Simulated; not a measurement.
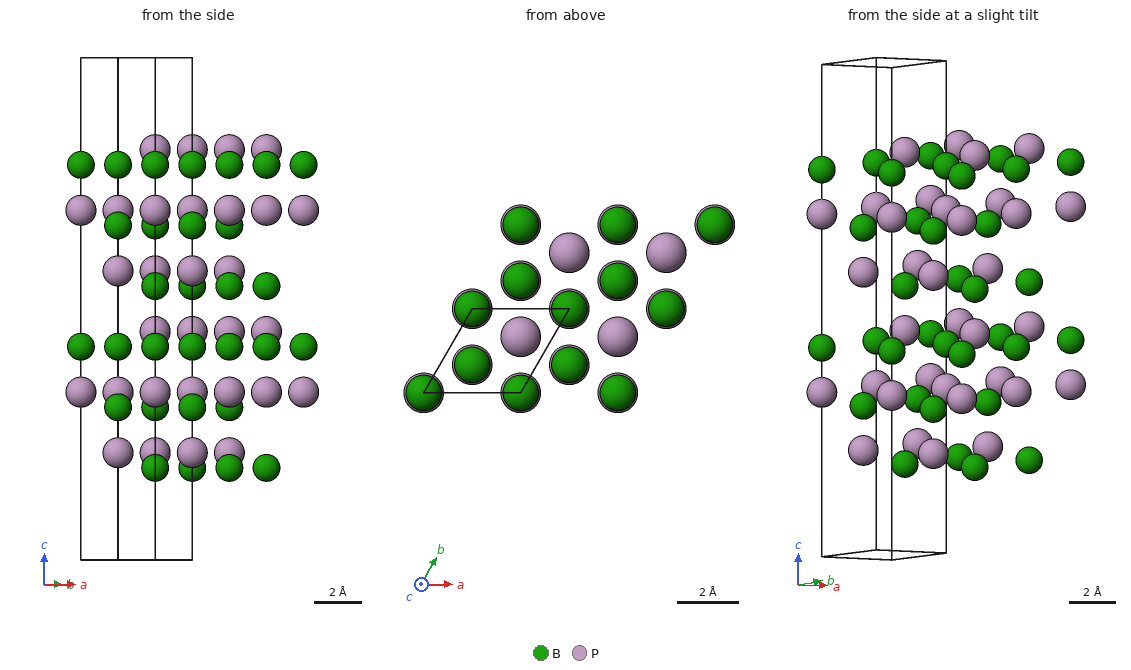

A spheres-only picture of a periodic slab, seen from the side, from above and from the side at a slight tilt. The surface normal points up in side views; the box is the simulation cell. 2×2 cells are drawn in the plane, with atoms at the edges repeated.

The cell holds 6 B, 6 P.

Question: Which atoms form the outer planes?

Answer: The top face ends in P, the bottom face in B. The faces differ, so the slab can carry a dipole.

Question: What height do the atoms span?

Answer: About 14 Å from the lowest to the highest atom, with about 8 Å of vacuum to the next image.

Question: State the number of planes and their content from above.

Answer: Twelve planes: P / B / P / B / P / B / P / B / P / B / P / B.

Its origin is a structure as deposited in the Crystallography Open Database. The crystal was then opened or pressed together across a cut. It went into a calculation with the program.

At this level of theory the run's own cell isn't at rest (forces up to 2.8 eV/Å), so its distances can differ from those at equilibrium, the more so the softer the solid.

Time and hardware: the r2SCAN single point behind this (12 atoms in its input) needed 85 s of wall time on 2 threads of Intel Xeon at 2.5 GHz (Skylake/Cascade Lake), with a peak memory of 0.81 GiB. The host was shared, so the time is rough. The program was a development build.
